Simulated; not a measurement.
## Zn₈H₂CSe₈O: geometry relaxation (part 4 of 4)

Continued. System: Zn₈H₂CSe₈O (slab, 20 atoms in the cell). Method: DFT PBE+D3(BJ), scalar-relativistic, plane waves, PAW, no spin polarisation; cutoff 420 eV, 2×2×1 k-mesh, Gaussian smearing of 0.05 eV. The structure derives from an entry of the Crystallography Open Database. The input holds or restrains some coordinates. It belongs to a series of runs on one base structure; here: 1 CH2O a cell, tilted, over a top Se site.

Geometry of the input (Å; fractional positions):
```
7.9973  0.0000  0.0000
-3.9986  6.9259  0.0000
0.0000  0.0000  23.6631
Se 0.5000  0.0000  0.3381
Se 0.5000  0.5000  0.3381
Se 0.0000  0.0000  0.3381
Se 0.0000  0.5000  0.3381
Zn 0.1667  0.8333  0.3726
Zn 0.1667  0.3333  0.3726
Zn 0.6667  0.8333  0.3726
Zn 0.6667  0.3333  0.3726
Se 0.6667  0.8333  0.4874
Se 0.6667  0.3333  0.4874
Se 0.1667  0.8333  0.4874
Se 0.1667  0.3333  0.4874
Zn 0.3333  0.6667  0.4561
Zn 0.3333  0.1667  0.4561
Zn 0.8333  0.6667  0.4561
Zn 0.8333  0.1667  0.4561
C  0.2445  0.3492  0.6223
O  0.2094  0.2070  0.6501
H  0.3535  0.4915  0.6365
H  0.1667  0.3333  0.5833
```

Trajectory as extended XYZ, continued:
```
20
Lattice="7.9973 0.0000 0.0000 -3.9986 6.9259 0.0000 0.0000 0.0000 23.6631" Properties=species:S:1:pos:R:3:forces:R:3 step=28 energy=-71165.34662
Se    3.9986    0.0000    8.0000    0.0130  -0.1711   0.2468
Se    1.9993    3.4629    8.0000   -0.1241   0.0960   0.2172
Se    0.0000    0.0000    8.0000   -0.0094  -0.0467   0.3589
Se   -1.9993    3.4629    8.0000    0.1184   0.0854   0.2034
Zn   -1.9993    5.7715    8.8162   -0.3043   0.1530  -0.3229
Zn    0.0000    2.3086    8.8162    0.0092  -0.2494  -0.3465
Zn    1.9993    5.7715    8.8162    0.2835   0.1277  -0.3684
Zn    3.9986    2.3086    8.8162   -0.0161   0.0362   0.0017
Se    1.8743    5.7551   11.5683    0.0121  -0.0122  -0.0020
Se    3.9830    2.3865   11.4691   -0.0005   0.0198  -0.0019
Se   -1.9075    5.7493   11.5666    0.0031  -0.0150  -0.0133
Se   -0.0315    2.4704   11.4932   -0.0020   0.0222   0.0132
Zn   -0.0150    4.6889   10.2762   -0.0021  -0.0009   0.0149
Zn    1.9399    1.1608   11.1626   -0.0063  -0.0062   0.0188
Zn    3.9835    4.7752   11.0145   -0.0032  -0.0188  -0.0029
Zn    6.0156    1.1582   11.0766   -0.0038  -0.0106  -0.0033
C     0.8902    2.1992   14.5538   -0.1021  -0.0062  -0.0370
O     1.5232    1.1682   14.4865    0.0424  -0.0419   0.0183
H     1.3425    3.1899   14.3139    0.0037   0.0191   0.0073
H    -0.1844    2.2143   14.8646    0.0885   0.0195  -0.0020
20
Lattice="7.9973 0.0000 0.0000 -3.9986 6.9259 0.0000 0.0000 0.0000 23.6631" Properties=species:S:1:pos:R:3:forces:R:3 step=35 energy=-71165.36348
Se    3.9986    0.0000    8.0000    0.0249  -0.1786   0.2488
Se    1.9993    3.4629    8.0000   -0.1292   0.1160   0.2311
Se    0.0000    0.0000    8.0000   -0.0250  -0.0442   0.3705
Se   -1.9993    3.4629    8.0000    0.1212   0.0858   0.2010
Zn   -1.9993    5.7715    8.8162   -0.2568   0.1583  -0.3021
Zn    0.0000    2.3086    8.8162    0.0043  -0.3011  -0.3282
Zn    1.9993    5.7715    8.8162    0.2543   0.1499  -0.3898
Zn    3.9986    2.3086    8.8162   -0.0122  -0.0148   0.0099
Se    1.8863    5.6728   11.5844    0.0221   0.0102  -0.0283
Se    3.9942    2.3157   11.4616    0.0004  -0.0078  -0.0087
Se   -1.9052    5.6549   11.5613   -0.0114   0.0025  -0.0226
Se   -0.0289    2.4037   11.5017    0.0009   0.0106  -0.0131
Zn    0.0013    4.6328   10.2722   -0.0094  -0.0068   0.0034
Zn    1.9454    1.0768   11.2526    0.0178   0.0084   0.0127
Zn    3.9861    4.6940   10.9679   -0.0031   0.0067   0.0088
Zn    6.0286    1.0765   11.0918   -0.0172  -0.0043   0.0006
C     1.2777    2.1774   14.4247   -0.0789   0.0364  -0.0617
O     1.8099    1.1012   14.2418   -0.0659   0.0615   0.0714
H     1.7124    3.1263   14.0240   -0.0330  -0.0534   0.0526
H     0.3200    2.2807   14.9994    0.1958  -0.0349  -0.0560
20
Lattice="7.9973 0.0000 0.0000 -3.9986 6.9259 0.0000 0.0000 0.0000 23.6631" Properties=species:S:1:pos:R:3:forces:R:3 step=42 energy=-71165.38617
Se    3.9986    0.0000    8.0000    0.0358  -0.1861   0.2576
Se    1.9993    3.4629    8.0000   -0.1219   0.1326   0.2286
Se    0.0000    0.0000    8.0000   -0.0393  -0.0647   0.3751
Se   -1.9993    3.4629    8.0000    0.1111   0.0871   0.1998
Zn   -1.9993    5.7715    8.8162   -0.2545   0.1843  -0.2945
Zn    0.0000    2.3086    8.8162    0.0264  -0.3040  -0.2956
Zn    1.9993    5.7715    8.8162    0.2580   0.1543  -0.4446
Zn    3.9986    2.3086    8.8162   -0.0374  -0.0276   0.0066
Se    1.8950    5.6887   11.5823   -0.0016   0.0025   0.0021
Se    4.0104    2.3480   11.4557   -0.0186  -0.0327  -0.0121
Se   -1.9055    5.6519   11.5567   -0.0052   0.0232  -0.0114
Se   -0.0322    2.4241   11.4907    0.0046  -0.0163  -0.0089
Zn    0.0088    4.6486   10.2674   -0.0027   0.0088  -0.0139
Zn    1.9603    1.0933   11.4238    0.0381  -0.0073   0.0084
Zn    3.9856    4.7211   10.9144    0.0093   0.0158  -0.0004
Zn    6.0301    1.0896   11.0794   -0.0024   0.0159   0.0083
C     1.4688    2.3157   14.3766    0.0632  -0.0867   0.0226
O     1.8181    1.1876   14.0701   -0.1904   0.3128   0.1313
H     1.8768    3.2187   13.8615   -0.0792  -0.0857   0.0152
H     0.7339    2.5096   15.2030    0.2076  -0.1274  -0.1725
20
Lattice="7.9973 0.0000 0.0000 -3.9986 6.9259 0.0000 0.0000 0.0000 23.6631" Properties=species:S:1:pos:R:3:forces:R:3 step=49 energy=-71165.40698 accepted=F
Se    3.9986    0.0000    8.0000    0.0448  -0.2152   0.2813
Se    1.9993    3.4629    8.0000   -0.1220   0.1657   0.2281
Se    0.0000    0.0000    8.0000   -0.0444  -0.1181   0.3851
Se   -1.9993    3.4629    8.0000    0.1024   0.1088   0.1998
Zn   -1.9993    5.7715    8.8162   -0.2989   0.1983  -0.3182
Zn    0.0000    2.3086    8.8162    0.0283  -0.3261  -0.2583
Zn    1.9993    5.7715    8.8162    0.3050   0.1709  -0.4894
Zn    3.9986    2.3086    8.8162   -0.0437  -0.0179   0.0106
Se    1.8785    5.7042   11.6108    0.0077   0.0028  -0.0121
Se    3.9873    2.3825   11.4382   -0.0001   0.0034  -0.0146
Se   -1.9043    5.6647   11.5661    0.0048  -0.0036   0.0051
Se   -0.0424    2.4409   11.4566    0.0025   0.0000   0.0218
Zn    0.0109    4.6801   10.2405   -0.0216   0.0043   0.0008
Zn    1.9489    1.1084   11.5535   -0.0203   0.0248   0.0006
Zn    3.9775    4.7749   10.9057    0.0028   0.0029  -0.0001
Zn    6.0038    1.1145   11.1573    0.0148   0.0073  -0.0124
C     1.6439    2.4430   14.4304    0.8308   0.2341   0.6318
O     1.8238    1.3167   14.0155   -0.2453  -0.1832  -0.1865
H     1.8090    3.3464   13.8046   -0.3084  -0.0265  -0.1328
H     1.4744    2.6169   15.5275   -0.2392  -0.0326  -0.3408
20
Lattice="7.9973 0.0000 0.0000 -3.9986 6.9259 0.0000 0.0000 0.0000 23.6631" Properties=species:S:1:pos:R:3:forces:R:3 step=55 energy=-71165.44314 accepted=F
Se    3.9986    0.0000    8.0000    0.0450  -0.2194   0.2843
Se    1.9993    3.4629    8.0000   -0.1232   0.1657   0.2254
Se    0.0000    0.0000    8.0000   -0.0503  -0.1209   0.3953
Se   -1.9993    3.4629    8.0000    0.1104   0.1115   0.2011
Zn   -1.9993    5.7715    8.8162   -0.2752   0.1829  -0.3367
Zn    0.0000    2.3086    8.8162    0.0358  -0.2770  -0.2447
Zn    1.9993    5.7715    8.8162    0.2931   0.1524  -0.5116
Zn    3.9986    2.3086    8.8162   -0.0454  -0.0116  -0.0587
Se    1.9008    5.7336   11.6066   -0.0020  -0.0082   0.0265
Se    4.0172    2.4151   11.4095    0.0093  -0.0350   0.0496
Se   -1.8931    5.7019   11.5610    0.0100  -0.0202   0.0558
Se   -0.0217    2.4683   11.4667    0.0346  -0.0132   0.0139
Zn    0.0195    4.7037   10.2651   -0.0093  -0.0118  -0.0390
Zn    1.9832    1.1452   11.5571   -0.1091   0.0445  -0.0151
Zn    3.9954    4.8041   10.8922    0.0006   0.0388  -0.0300
Zn    6.0328    1.1381   11.1428    0.0223   0.0293  -0.0159
C     1.8873    2.5205   14.4090   -0.2442   0.2998   0.1342
O     1.9108    1.3814   13.9962    0.1358  -0.3144  -0.1068
H     1.8277    3.3980   13.7285    0.0914  -0.0012  -0.0109
H     1.8762    2.7244   15.5028    0.0699   0.0079  -0.0170
20
Lattice="7.9973 0.0000 0.0000 -3.9986 6.9259 0.0000 0.0000 0.0000 23.6631" Properties=species:S:1:pos:R:3:forces:R:3 step=62 energy=-71165.45071
Se    3.9986    0.0000    8.0000    0.0318  -0.2266   0.2743
Se    1.9993    3.4629    8.0000   -0.1283   0.1594   0.2077
Se    0.0000    0.0000    8.0000   -0.0379  -0.1230   0.4022
Se   -1.9993    3.4629    8.0000    0.1209   0.1142   0.1988
Zn   -1.9993    5.7715    8.8162   -0.2704   0.1847  -0.3308
Zn    0.0000    2.3086    8.8162    0.0474  -0.2513  -0.2220
Zn    1.9993    5.7715    8.8162    0.2926   0.1453  -0.4955
Zn    3.9986    2.3086    8.8162   -0.0552  -0.0077  -0.0316
Se    1.9112    5.7560   11.5956   -0.0023   0.0017  -0.0008
Se    4.0210    2.4337   11.4054   -0.0005  -0.0056  -0.0063
Se   -1.8873    5.7143   11.5810    0.0056   0.0034  -0.0026
Se   -0.0111    2.4921   11.4800   -0.0116   0.0106  -0.0054
Zn    0.0177    4.7232   10.2598   -0.0014   0.0018   0.0102
Zn    1.9763    1.1624   11.5539    0.0162  -0.0086  -0.0010
Zn    4.0066    4.8308   10.8665   -0.0018   0.0027  -0.0030
Zn    6.0430    1.1667   11.1398   -0.0029   0.0001   0.0041
C     2.0026    2.5622   14.3865   -0.0030   0.0167   0.0113
O     2.0171    1.4103   13.9963   -0.0033  -0.0120   0.0159
H     1.9665    3.4225   13.6826    0.0034  -0.0001   0.0292
H     2.0229    2.7911   15.4759   -0.0003  -0.0061  -0.0548
20
Lattice="7.9973 0.0000 0.0000 -3.9986 6.9259 0.0000 0.0000 0.0000 23.6631" Properties=species:S:1:pos:R:3:forces:R:3 step=69 energy=-71165.45129
Se    3.9986    0.0000    8.0000    0.0300  -0.2307   0.2834
Se    1.9993    3.4629    8.0000   -0.1200   0.1618   0.2038
Se    0.0000    0.0000    8.0000   -0.0349  -0.1394   0.4073
Se   -1.9993    3.4629    8.0000    0.1125   0.1159   0.1943
Zn   -1.9993    5.7715    8.8162   -0.2534   0.1697  -0.3414
Zn    0.0000    2.3086    8.8162    0.0466  -0.2173  -0.2040
Zn    1.9993    5.7715    8.8162    0.2748   0.1333  -0.4989
Zn    3.9986    2.3086    8.8162   -0.0540  -0.0031  -0.0437
Se    1.9175    5.7755   11.5998   -0.0092  -0.0001  -0.0056
Se    4.0184    2.4584   11.4008    0.0018  -0.0055   0.0024
Se   -1.8943    5.7282   11.5861    0.0071  -0.0011  -0.0040
Se   -0.0087    2.5078   11.4746    0.0056  -0.0032  -0.0043
Zn    0.0172    4.7468   10.2776    0.0005   0.0079   0.0139
Zn    1.9817    1.1760   11.5514    0.0028   0.0048   0.0040
Zn    4.0048    4.8566   10.8291    0.0005   0.0013  -0.0055
Zn    6.0387    1.1883   11.1522   -0.0074   0.0021   0.0007
C     2.0272    2.5736   14.3816   -0.0065  -0.0203  -0.0301
O     2.0146    1.4196   13.9962    0.0005   0.0315  -0.0010
H     2.0270    3.4345   13.6786    0.0001  -0.0086  -0.0105
H     2.0369    2.8060   15.4671    0.0029   0.0010   0.0391
```

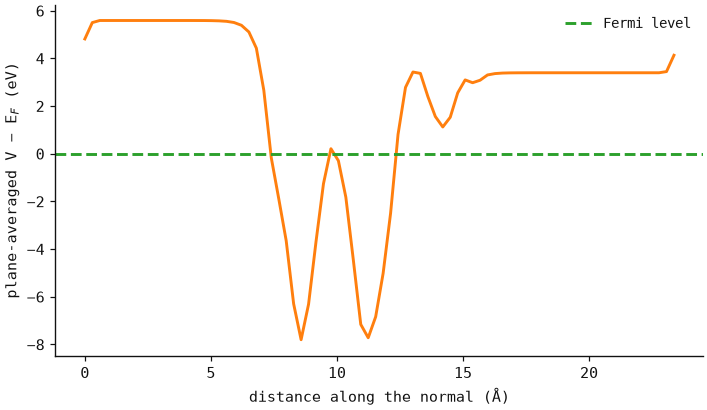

**Figure 1.** Plane average of the electrostatic potential energy of an electron across the cell, from the Fermi level. The vacuum level lies 3.40 eV above the Fermi level on the upper side and 5.59 eV on the lower.

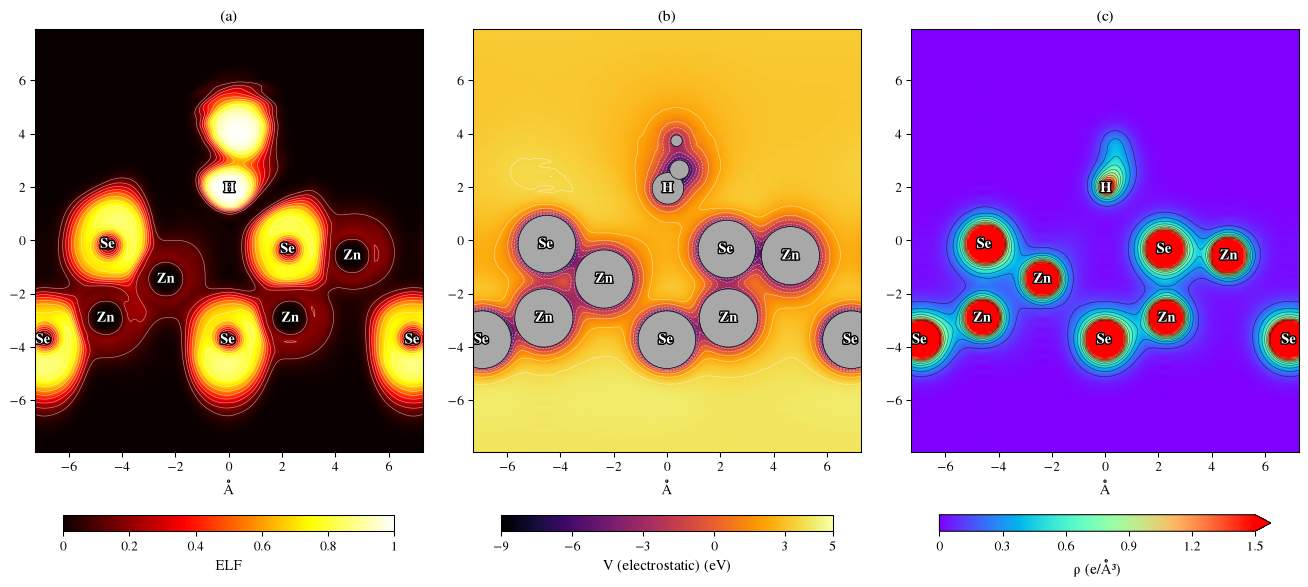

**Figure 2.** (a) electron localisation function; (b) electrostatic potential energy of an electron; (c) valence electron density on the (110) plane of the calculation cell, a cut from vacuum to vacuum. Grey discs, where drawn, cover atomic cores. The section cuts through Se, Zn and H sites. Zn–Se (2.40 Å): ρ is about 0.51 e/Å³ halfway; the ELF is about 0.60 at the midpoint. Zn–Se (2.45 Å): the density is about 0.47 e/Å³ at the midpoint; the ELF is about 0.60 at the midpoint. Zn–Se (2.52 Å): the density is about 0.41 e/Å³ at the midpoint; the ELF is about 0.55 at the midpoint. Zn–Se (2.59 Å): the density is about 0.38 e/Å³ at the midpoint, with its minimum of 0.28 e/Å³ about 1.1 Å from Zn; the ELF is about 0.50 at the midpoint. The density dies away to nearly zero in the vacuum. The plotted fields are those of the smooth pseudo-waves, so they aren't physical inside the PAW spheres.

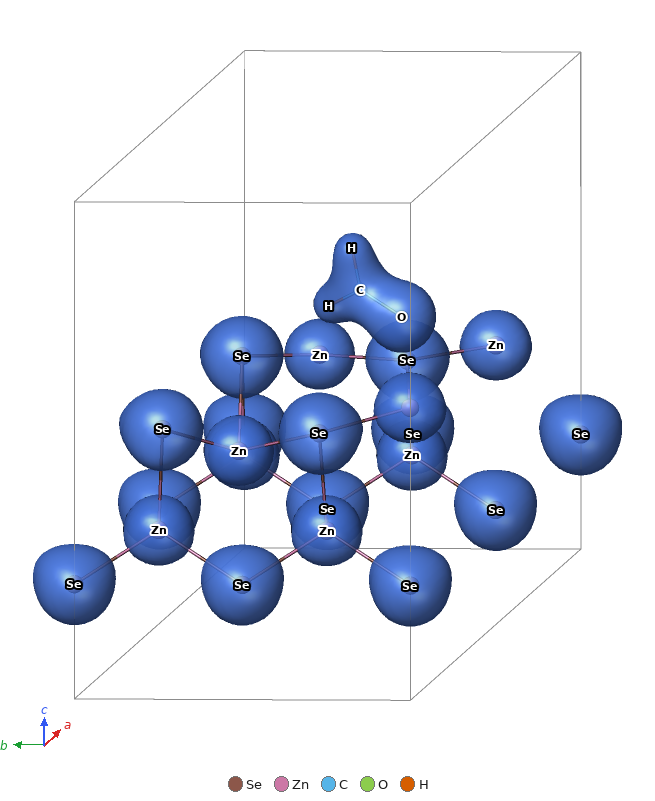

**Figure 3.** Isosurface of the valence pseudo-density at 0.6 e/Å³ (blue), seen at an oblique angle. Sticks mark near contacts. At this value the density breaks into separate islands; it holds about 75 % of the electrons treated as valence. It is pinched off along the Zn–Se (2.38 Å) and Zn–Se (2.45 Å) contacts. On the grid the lowest density along these lines, outside the cores, is 1.9 e/Å³ (C–H, 1.11 Å), 3.1 e/Å³ (C–O, 1.22 Å), 0.49 e/Å³ (Zn–Se, 2.38 Å) and 0.43 e/Å³ (Zn–Se, 2.45 Å).

The PBE+D3(BJ) relaxation behind this (20 atoms in its input) took 9.2 min (wall time) on 4 threads of Intel Xeon 6975P-C (Granite Rapids), with a peak memory of 3.6 GiB. The command was `dft run input.yaml --threads 4 --pin off --max-ram 10240MiB --backend cpu --events-out ev --progress --plain --runs-dir out`. The host was shared, so the time is rough. The program was a development build.
